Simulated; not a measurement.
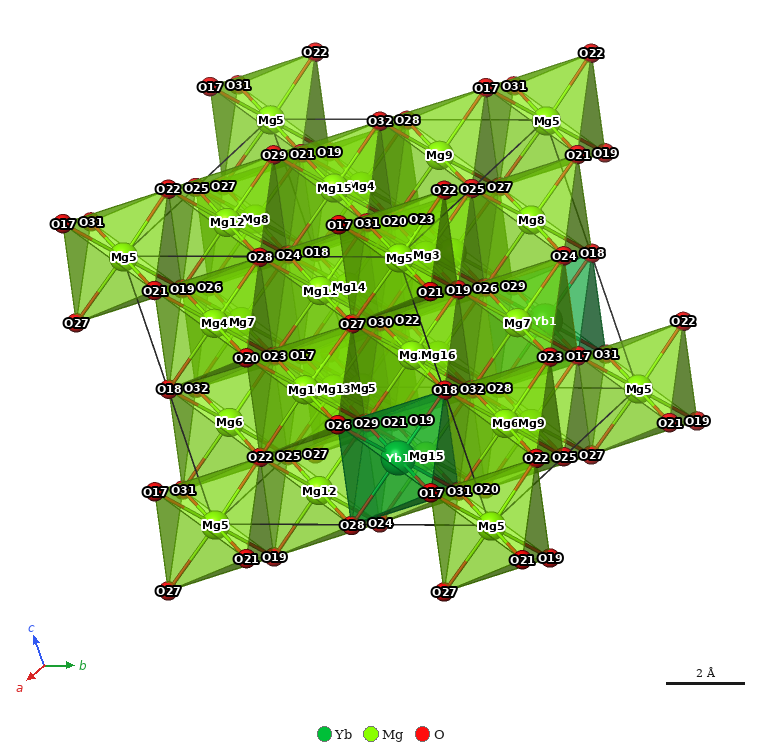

The input geometry of the first run (polyhedral view of the cell of the calculation, seen at an oblique angle; polyhedra are completed across the faces of the cell; atoms are numbered from 1 in the order of the input). An atom can appear more than once, as a periodic image.

**YbMg15O16: a changed input and its effect**

System: YbMg15O16 (defect cell, 32 atoms in the cell).
Method of the first run: DFT PBE+U, scalar-relativistic, plane waves, PAW, Ueff = 6 eV on Yb f, spin-polarised.

The structure derives from a Materials Project entry. Text and figures count atoms from 1; the logs count them from 0 in places.

## Input file, the first run
```yaml
crystal:
  lattice:
    - [-4.2535896561, -4.2535896561, -4.2535896561]
    - [-4.2535896561, 4.2535896561, 4.2535896561]
    - [4.2535896561, 4.2535896561, -4.2535896561]
  atoms:
    - { symbol: Yb, position: [0.0, 0.75, 0.25], spin: 1.0 }
    - { symbol: Mg, position: [0.7467576446, 0.75, 0.5032423554] }
    - { symbol: Mg, position: [0.5, 0.75, 0.75] }
    - { symbol: Mg, position: [0.0, 0.25, 0.75] }
    - { symbol: Mg, position: [1.0, 0.0032423554, -0.0032423554] }
    - { symbol: Mg, position: [0.7467576446, 0.0032423554, 0.25] }
    - { symbol: Mg, position: [0.5064847108, 0.0032423554, 0.5032423554] }
    - { symbol: Mg, position: [0.2532423554, 0.0032423554, 0.7564847108] }
    - { symbol: Mg, position: [0.2532423554, 0.75, -0.0032423554] }
    - { symbol: Mg, position: [0.0, 0.4967576446, 0.5032423554] }
    - { symbol: Mg, position: [0.7467576446, 0.4967576446, 0.7435152892] }
    - { symbol: Mg, position: [0.7467576446, 0.2435152892, -0.0032423554] }
    - { symbol: Mg, position: [0.5, 0.25, 0.25] }
    - { symbol: Mg, position: [0.2532423554, 0.2564847108, 0.5032423554] }
    - { symbol: Mg, position: [0.4935152892, 0.4967576446, -0.0032423554] }
    - { symbol: Mg, position: [0.2532423554, 0.4967576446, 0.25] }
    - { symbol: O, position: [0.2530558303, 0.0030558303, 0.25] }
    - { symbol: O, position: [0.0, 0.0030558303, 0.5030558303] }
    - { symbol: O, position: [0.75, 0.0, 0.75] }
    - { symbol: O, position: [0.25, 0.5, 0.75] }
    - { symbol: O, position: [0.25, 0.25, 0.0] }
    - { symbol: O, position: [0.0, 0.25, 0.25] }
    - { symbol: O, position: [0.75, 0.25, 0.5] }
    - { symbol: O, position: [0.5, 0.25, 0.75] }
    - { symbol: O, position: [0.5, 0.0, 0.0] }
    - { symbol: O, position: [0.2530558303, 0.75, 0.5030558303] }
    - { symbol: O, position: [0.0, 0.75, 0.75] }
    - { symbol: O, position: [0.0, 0.4969441697, -0.0030558303] }
    - { symbol: O, position: [0.7469441697, 0.4969441697, 0.25] }
    - { symbol: O, position: [0.5, 0.5, 0.5] }
    - { symbol: O, position: [0.7469441697, 0.75, -0.0030558303] }
    - { symbol: O, position: [0.5, 0.75, 0.25] }
  host:
    lattice:
      - [0.0, 2.126794828, 2.126794828]
      - [2.126794828, 0.0, 2.126794828]
      - [2.126794828, 2.126794828, 0.0]
    atoms:
      - { symbol: Mg, position: [0.0, 0.0, 0.0] }
      - { symbol: O, position: [0.5, 0.5, 0.5] }
basis:
  ecutwfc: 420
  xc_grid: 2
kpoints:
  mp_grid: { grid: [1, 1, 1], shift: [0.0, 0.0, 0.0] }
hamiltonian:
  xc: pbe
  hubbard: { sites: [{ species: Yb, l: f, u_eff: 6.0 }] }
scf:
  occupations: { method: gaussian, width: 0.02 }
output:
  forces: true
  stress: false
  eigenvalues: true
  populations: true
  hubbard: { sites: [{ species: Yb, l: f }] }
magnetization:
  spin_polarized: true
```

Command:
```bash
dft run input.yaml --threads 8 --pin off --max-ram 16384MiB --backend cpu --events-out ev --progress --plain --runs-dir out
```

Hardware: 8 threads of Intel Xeon @ 2.50GHz (Skylake/Cascade Lake), 189 GiB of memory available, shared host.

## Output, shortened to warnings, some set-up lines, iterations and results (the first run)
```
WARN: the starting moments were not kept: the SCF closed with an absolute magnetisation of 4.7e-6 μB, where they sum to 1 μB in size (1 site). That is at most 0.1 of that sum. Measured as dr2_m measures the in/out step, that magnetisation stands 4.2e-12 eV from none, at or under the dr2_threshold of 1.0e-7 eV: it is no larger than a step whose dr2_m would equal this threshold. The system may hold …
Basis set: ecut = 420 eV, 6051 PW (Γ), exchange–correlation on 100×100×100 points (8 copies of the dense FFT grid, shifted against one another)
Symmetry: 48 space group operations
k-points: 1
Initial density: superposition of atomic densities (chi_scale 0.1, normalization cell, long waves kept (reshape's long-wave potential 0.19 eV rms))
[...]
SCF iter   1: F=—  HF=-51775.057275 eV  |F-HF|=—  |Δ(HF+E_count)|=         —  Δρ=4.62e-2 (↑3.67e-2 ↓4.62e-2)  dr2=9.84e0  dr2_m=1.05e0  M=0.000 μB ∫|m|=0.059 μB  β_m=0.30  …
SCF iter   2: F=—  HF=-51774.266066 eV  |F-HF|=—  |Δ(HF+E_count)|=   7.91e-1  Δρ=8.85e-2 (↑2.69e-2 ↓8.85e-2)  dr2=3.75e1  dr2_m=3.92e0  M=1.932 μB ∫|m|=1.933 μB  β_m=1.00  …
SCF iter   3: F=—  HF=-51776.660338 eV  |F-HF|=—  |Δ(HF+E_count)|=    2.39e0  Δρ=7.63e-2 (↑3.21e-2 ↓7.63e-2)  dr2=9.93e0  dr2_m=6.67e0  M=0.000 μB ∫|m|=0.165 μB  β_m=0.30  …
SCF iter   4: F=—  HF=-51777.552104 eV  |F-HF|=—  |Δ(HF+E_count)|=   8.92e-1  Δρ=6.15e-2 (↑9.80e-3 ↓6.15e-2)  dr2=9.69e0  dr2_m=3.27e0  M=0.000 μB ∫|m|=0.119 μB  β_m=0.30  …
SCF iter   5: F=—  HF=-51775.832807 eV  |F-HF|=—  |Δ(HF+E_count)|=    1.72e0  Δρ=4.41e-2 (↑5.73e-3 ↓4.41e-2)  dr2=5.67e0  dr2_m=1.62e0  M=0.000 μB ∫|m|=0.091 μB  β_m=0.30  …
[... 8 lines ...]
SCF iter  14: F=—  HF=-51774.441354 eV  |F-HF|=—  |Δ(HF+E_count)|=   3.59e-5  Δρ=2.97e-5 (↑2.97e-5 ↓2.41e-5)  dr2=8.76e-6  dr2_m=6.36e-8  M=0.000 μB ∫|m|=0.000 μB  β_m=0.82  …
SCF iter  15: F=—  HF=-51774.441346 eV  |F-HF|=—  |Δ(HF+E_count)|=   7.64e-6  Δρ=1.55e-5 (↑1.55e-5 ↓1.43e-5)  dr2=3.08e-6  dr2_m=5.46e-9  M=0.000 μB ∫|m|=0.000 μB  β_m=0.91  …
SCF iter  16: F=—  HF=-51774.441346 eV  |F-HF|=—  |Δ(HF+E_count)|=   2.76e-7  Δρ=1.28e-5 (↑1.28e-5 ↓1.28e-5)  dr2=1.53e-6  dr2_m=7.20e-11  M=0.000 μB ∫|m|=0.000 μB  β_m=0.72  …
SCF iter  17: F=-51774.441345 eV  HF=-51774.441345 eV  |F-HF|=1.09e-8  |Δ(HF+E_count)|=   4.45e-7  Δρ=1.23e-6 (↑1.06e-6 ↓1.23e-6)  dr2=1.20e-8  dr2_m=1.15e-10  M=0.000 μB …
SCF 1 converged in 17 iterations: F = -51774.441345 eV  dr2 = 1.20e-8
iteration 17: the least curvature of the free energy that was read at this close is 0.843 (0.843 in the run's own bands): not negative
WARN: the starting moments were not kept: the SCF closed with an absolute magnetisation of 4.7e-6 μB, where they sum to 1 μB in size (1 site). That is at most 0.1 of that sum. Measured as dr2_m measures the in/out step, that magnetisation stands 4.2e-12 eV from none, at or under the dr2_threshold …
SCF converged after 17 iterations
Magnetization: 0.0000 μB (135.0000 up, 135.0000 down)
Absolute magnetization: 0.0000 μB (∫|ρ↑−ρ↓|, with the PAW one-centre terms)
Spin contamination: 0.0000 ħ² per cell (⟨S²⟩ above its minimum at these occupations)
[...]
```

For the second run the input was changed thus:
```diff
-    - { symbol: O, position: [0.2530558303, 0.0030558303, 0.25] }
-    - { symbol: O, position: [0.0, 0.0030558303, 0.5030558303] }
+    - { symbol: O, position: [0.2648106078, 0.0148106078, 0.25] }
+    - { symbol: O, position: [0.0, 0.0148106078, 0.5148106078] }
-    - { symbol: O, position: [0.2530558303, 0.75, 0.5030558303] }
+    - { symbol: O, position: [0.2648106078, 0.75, 0.5148106078] }
-    - { symbol: O, position: [0.0, 0.4969441697, -0.0030558303] }
-    - { symbol: O, position: [0.7469441697, 0.4969441697, 0.25] }
+    - { symbol: O, position: [0.0, 0.4851893922, -0.0148106078] }
+    - { symbol: O, position: [0.7351893922, 0.4851893922, 0.25] }
-    - { symbol: O, position: [0.7469441697, 0.75, -0.0030558303] }
+    - { symbol: O, position: [0.7351893922, 0.75, -0.0148106078] }
+total_charge: 1
```

How does the second run compare with the first run?

The total energies belong to different systems, so their difference says nothing on which is more stable or more accurate. The gap on the mesh goes from 0.50 to 1.73 eV. The net moment of the cell goes from 0.00 to 1.00 μB. The largest force goes from 2.477 to 1.683 eV/Å. A charged cell is computed with a uniform neutralising background, so its energy and pressure depend on the cell and aren't those of a real crystal. On the same kind of shared host the second run took about 6.7 times as long.

## Output, shortened to warnings, some set-up lines, iterations and results (the second run)
```
Basis set: ecut = 420 eV, 6051 PW (Γ), exchange–correlation on 100×100×100 points (8 copies of the dense FFT grid, shifted against one another)
Symmetry: 48 space group operations
k-points: 1
Initial density: superposition of atomic densities (chi_scale 0.1, normalization cell, long waves kept (reshape's long-wave potential 0.12 eV rms))
[...]
SCF iter   1: F=—  HF=-51787.118468 eV  |F-HF|=—  |Δ(HF+E_count)|=         —  Δρ=4.31e-2 (↑4.02e-2 ↓4.31e-2)  dr2=1.46e1  dr2_m=1.25e-1  M=1.000 μB ∫|m|=1.001 μB  β_m=1.00  …
SCF iter   2: F=—  HF=-51785.972784 eV  |F-HF|=—  |Δ(HF+E_count)|=    1.15e0  Δρ=4.90e-2 (↑2.83e-2 ↓4.90e-2)  dr2=9.06e0  dr2_m=1.35e0  M=1.000 μB ∫|m|=1.027 μB  β_m=0.30  …
SCF iter   3: F=—  HF=-51786.135206 eV  |F-HF|=—  |Δ(HF+E_count)|=   1.62e-1  Δρ=3.33e-2 (↑2.25e-2 ↓3.33e-2)  dr2=8.17e0  dr2_m=2.08e-1  M=1.000 μB ∫|m|=1.040 μB  β_m=1.00  …
SCF iter   4: F=—  HF=-51785.248071 eV  |F-HF|=—  |Δ(HF+E_count)|=   8.87e-1  Δρ=1.36e-2 (↑1.36e-2 ↓9.64e-3)  dr2=1.63e0  dr2_m=1.49e-2  M=1.000 μB ∫|m|=1.018 μB  β_m=0.30  …
SCF iter   5: F=—  HF=-51785.141429 eV  |F-HF|=—  |Δ(HF+E_count)|=   1.07e-1  Δρ=1.76e-2 (↑9.00e-3 ↓1.76e-2)  dr2=3.12e-1  dr2_m=4.64e-1  M=1.000 μB ∫|m|=1.024 μB  β_m=0.30  …
[... 43 lines ...]
SCF iter   2: F=—  HF=-51786.455408 eV  |F-HF|=—  |Δ(HF+E_count)|=   2.85e-5  Δρ=1.12e-5 (↑1.12e-5 ↓6.55e-6)  dr2=3.77e-7  dr2_m=4.69e-8  M=1.000 μB ∫|m|=1.026 μB  …
SCF iter   3: F=-51786.455436 eV  HF=-51786.455436 eV  |F-HF|=3.55e-9  |Δ(HF+E_count)|=   2.85e-5  Δρ=7.81e-7 (↑6.13e-7 ↓7.81e-7)  dr2=2.53e-9  dr2_m=6.06e-10  M=1.000 μB …
SCF iter   1: F=—  HF=-51786.455436 eV  |F-HF|=—  |Δ(HF+E_count)|=         —  Δρ=1.13e-6 (↑7.73e-7 ↓1.13e-6)  dr2=9.57e-9  dr2_m=8.86e-10  M=1.000 μB ∫|m|=1.026 μB  …
SCF iter   2: F=—  HF=-51786.455433 eV  |F-HF|=—  |Δ(HF+E_count)|=   2.79e-6  Δρ=1.06e-5 (↑8.35e-6 ↓1.06e-5)  dr2=7.13e-7  dr2_m=2.45e-8  M=1.000 μB ∫|m|=1.026 μB  …
SCF iter   3: F=-51786.455436 eV  HF=-51786.455436 eV  |F-HF|=5.58e-9  |Δ(HF+E_count)|=   2.77e-6  Δρ=6.47e-7 (↑6.47e-7 ↓5.17e-7)  dr2=3.47e-9  dr2_m=1.12e-10  M=1.000 μB …
an SCF along what the orbitals of the run's state read of its open shells (or to have them read: on a GPU, or by another smearing), with 42 of the crystal's symmetry operations given up, reached no lower state that the run goes on to. This is no proof of a minimum
SCF converged after 2 iterations
Magnetization: 1.0000 μB (135.0000 up, 134.0000 down)
Absolute magnetization: 1.0245 μB (∫|ρ↑−ρ↓|, with the PAW one-centre terms)
Spin contamination: 0.0003 ħ² per cell (⟨S²⟩ above its minimum at these occupations)
Per-site moments (μB) at R_I (Å): [(0.9648372653853307, 0.9292764212849979), (-5.4053582422502956e-6, 0.8659995058610709), (7.300703753015844e-5, 0.825329311856252), (7.300703753048443e-5, 0.825329311856252), (-5.4053582419615005e-6, 0.8659995058610703), (-5.405358242001749e-6, 0.8659995058610706), …
Free energy (F): -51786.455436 eV
Harris-Foulkes:  -51786.455436 eV  (|F-HF|=6.00e-9)
Internal energy: -51786.455436 eV  (E = F + TS)
E sigma→0 (E₀):  -51786.455436 eV
Fermi energy:    9.637339 eV
--- Per-component energies (eV) ---
  E_band       = -4339.345889
  E_kinetic    = 4375.696070
  E_local      = -29953.936788  (includes V_loc(G=0)·N_el)
  E_nonlocal   = 2683.871494
  E_hartree    = 10864.916697
  E_xc         = -1817.723739
  E_vxc        = -2323.151538  (∫ρ·V_xc dr)
  E_hubbard    = 0.200636  (on-site DFT+U / exact-exchange correction)
  E_vhub       = -38.664861  (the Hubbard potential's part of the band-sum identity)
  E_paw        = -14234.003183  (= ΣΔE_a)
  E_vpaw       = -813.035280  (= ΣTr[D̂ρ^β])
[...]
```

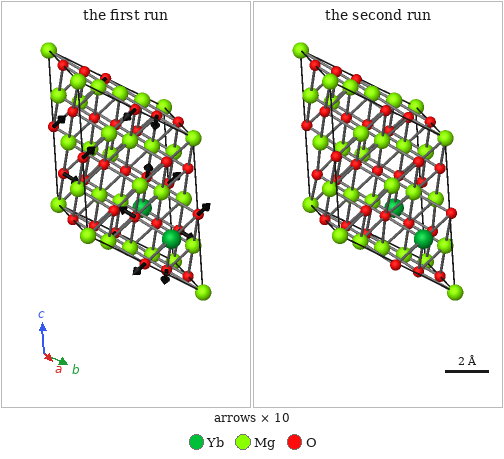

The two input geometries at one scale (ball-and-stick view of the cell of the calculation, seen slightly off an axis). The black arrows on the first give the shifts of the atoms relative to the cell, magnified 10 times. The largest moves, 0.100 Å, are those of O atoms. Mg and Yb stay in place. The cell stays as it was. Among the contacts that change: Mg–O 2.101 → 2.001 Å, O–Yb 2.153 → 2.253 Å.

## The two runs side by side

```csv
quantity,the first run,the second run
outcome,converged,converged
free energy per atom (eV),−1617.9513,−1618.3267
gap on the mesh (eV),0.50,1.73
net moment of the cell (μB),0.00,1.00
absolute moment of the cell (μB),0.00,1.02
largest force (eV/Å),2.477,1.683
SCF iterations,17,–
irreducible k-points,1,1
plane waves at Γ,6051,6051
wall time (shared host),12 s,80 s
```

For both runs: The k-point mesh is coarse (a preliminary or cheap run), so energies and forces are approximate. The electronic state found may not be the lowest one. The mesh needn't hold the band edges, so the true gap of this method can differ. DFT+U on an f shell has many self-consistent states, and spin–orbit coupling is left out here. For the first run: Warnings: starting moments were lost or changed. For the second run: Warnings: no lower state was ruled out. The cell is charged and computed with a neutralising background, so its energy and pressure depend on the cell and aren't those of a real crystal.
